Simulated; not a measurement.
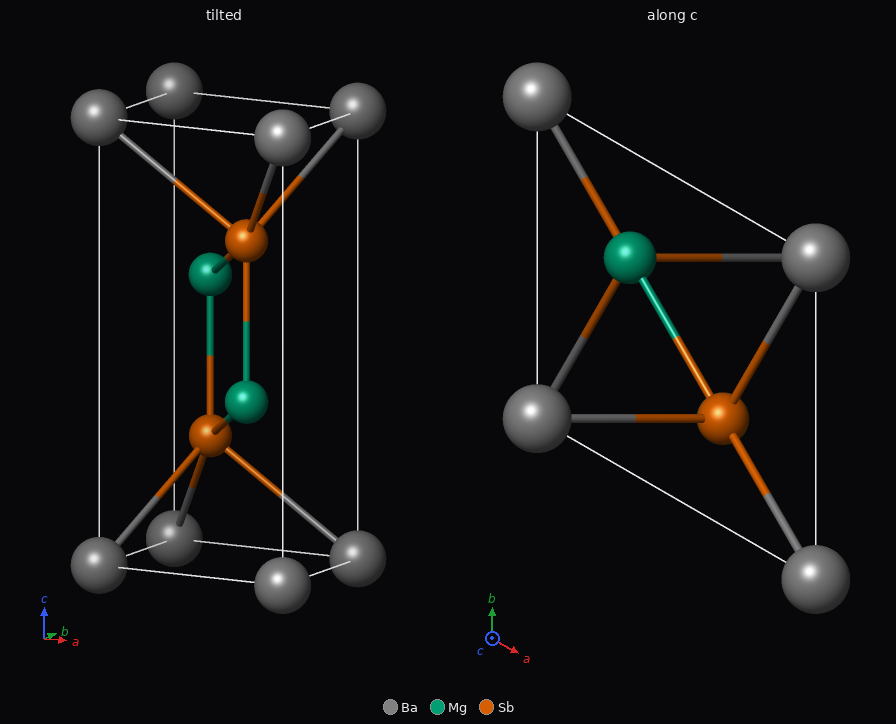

The figure gives a ball-and-stick picture of the atoms, viewed slightly off an axis and along the c axis. One conventional unit cell is outlined, and atoms on its boundary appear in each equivalent place. Cell: a = 4.71 Å, b = 4.71 Å, c = 7.96 Å, α = 90.00°, β = 90.00°, γ = 120.00°.

Starting structure: a structure as deposited in the Crystallography Open Database. Earlier steps of the study, as a rule a relaxation of our own, may have changed the cell and positions, so they can lie some per cent off the listed ones. The program was used for an electronic-structure calculation on it.

Question: Notes on the structure:

Answer: Chemical formula BaMg2Sb2. The structure has P-3m1 (No. 164) symmetry and a primitive hexagonal lattice. Type of structure: CaAl₂Si₂ type. The cell comprises 1 formula unit: 1 Ba, 2 Mg, 2 Sb. The neighbours of Ba are six Sb in an octahedral arrangement at about 3.4 Å. Mg is linked to four Sb in a tetrahedral arrangement at about 2.9 Å. About every Sb there are four Mg and three Ba (about 2.9 Å to Mg, 3.4 Å to Ba). With all bonds counted the structure is a three-dimensional framework. Leaving out the bonds to Ba, what remains is MgSb layers parallel to (001).

The calculation: unnamed code, DFT LDA, scalar-relativistic, plane waves, PAW, with plane-wave cutoff 420 eV, the zone sampled with 6×6×4 points, Gaussian smearing of 0.02 eV, no spin polarisation.

Question: How large a gap does the method give, if there is one?

Answer: A semiconductor at this level, with a gap of 0.79 eV, indirect.

Question: How are the electrons shared out in a Bader analysis?

Answer: Ba +1.19 e; Mg +1.42 e; Sb -2.01 e.

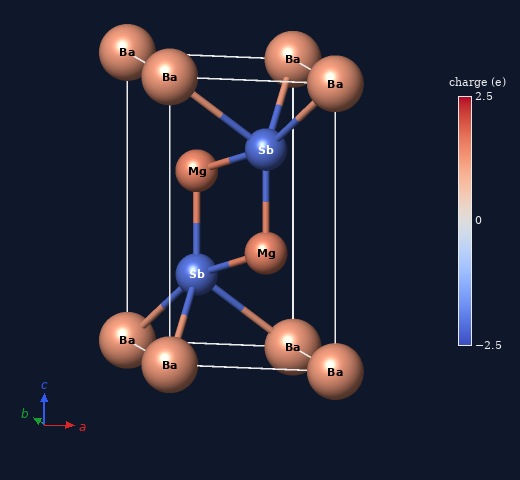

The atoms coloured by those charges. The run's cell of 5 atoms is drawn.

Question: Is the structure in equilibrium?

Answer: Yes. All forces vanish to within 0.01 eV/Å. The pressure is 0.0 GPa, close to zero.

Run time: a run of the LDA single point behind this (5 atoms in its input) took 76 s of wall time on one thread of Arm Neoverse V2, with a peak memory of 0.65 GiB. Launch command: `dft run input.yaml --threads 1 --pin off --max-ram 2560MiB --backend cpu --events-out ev --progress --plain --runs-dir out`. The host was shared, and the program was a development build.
